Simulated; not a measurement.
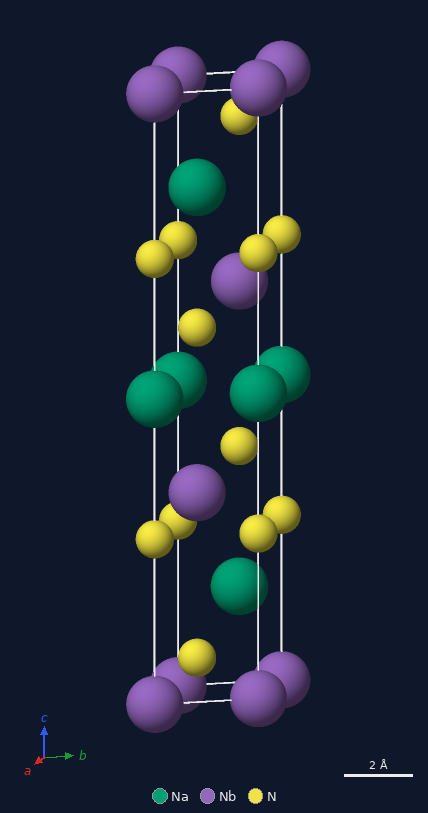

View slightly off an axis, drawn as a spheres-only model. The edges of the conventional unit cell are marked.

**Which compound is drawn?**

NaNbN₂. The cell holds 3 Na, 3 Nb, 6 N, counting shared atoms by their share.

**Give the crystal system and centring.**

Rhombohedral (trigonal R) lattice; the crystal system is trigonal.

**Name the space group.**

R-3m (No. 166), with Na on 3b, Nb on 3a and N on 6c.

The model was built from a structure listed in the Materials Project. The cell was then strained or its atoms displaced on purpose. It was run through an electronic-structure code as a DFT input.

At this level of theory the cell isn't at rest (stretched, at -14 GPa and force components up to 1.0 eV/Å), so its distances can differ from those at equilibrium, the more so the softer the solid.

Timing: the PBE single point behind this (4 atoms in its input) took 8.3 s on one thread (processor not recorded). Command: `dft run input.yaml --threads 1 --pin off --max-ram 1331MiB --backend cpu --events-out ev --progress --plain --runs-dir out`. The program was a development build.
